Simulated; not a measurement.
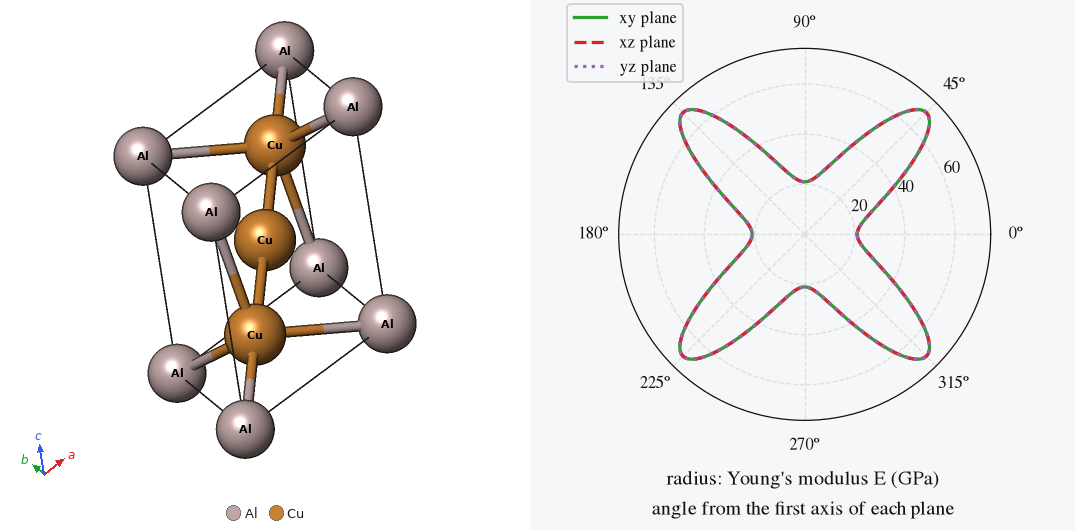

The figure shows the Young's modulus as a function of direction in the xy, xz and yz planes for AlCu₃, space group Fm-3m (No. 225). The cell is drawn beside the plot.

Structure:
```xyz
4
Lattice="0.0000 2.8912 2.8912 2.8912 0.0000 2.8912 2.8912 2.8912 0.0000" Properties=species:S:1:pos:R:3 pbc="T T T"
Al    0.0000    0.0000    0.0000
Cu    2.8912    2.8912    2.8912
Cu    1.4456    1.4456    1.4456
Cu    4.3368    4.3368    4.3368
```

Calculation: elastic stress-strain coefficients at zero temperature from small strains of the given cell, Voigt order xx yy zz yz xz xy, Cartesian axes of the cell vectors; plane waves with PAW datasets, Γ-centred k mesh. Level: r2SCAN, no spin polarisation.

wave cutoff 500 eV; k mesh 12×12×12; occupations Fermi–Dirac; smearing width 0.15 eV; ions relaxed; strain amplitude 0.005.

This calculation gives: bulk modulus 150.5 GPa, shear modulus 45.7 GPa, least Young's modulus over all directions 21.0 GPa and largest 285.4 GPa.

Now the level changes from r2SCAN to LDA, and the cell is that level's own (11.57 against 12.08 Å³/atom). The second calculation uses wave cutoff 420.0 eV. How do these quantities change?

The bulk modulus rises from 150.5 to 166.3 GPa (+10 %), the shear modulus falls from 45.7 to 41.8 GPa (−8.5 %), the least Young's modulus over all directions falls from 21.0 to 9.2 GPa (−56 %) and the largest rises from 285.4 to 299.5 GPa (+4.9 %).

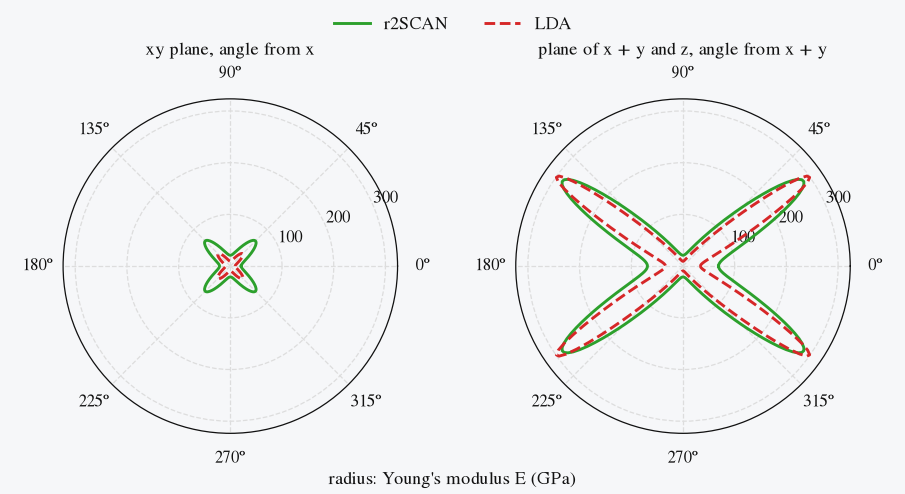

The two results together.

For both, limits of the calculation: metal sensitive to the k mesh.

Wall-clock times with 4 atoms in the input: LDA elastic-constant run, 1.8 min; r2SCAN elastic-constant run, 3.6 min. They ran on one thread of Intel Xeon 6975P-C (Granite Rapids). Launch command: `dft run input.yaml --threads 1 --pin off --max-ram 3072MiB --backend cpu --events-out ev --progress --plain --runs-dir out`. The times give a sense of scale, and aren't a controlled comparison. The hosts were shared, and the program was a development build.
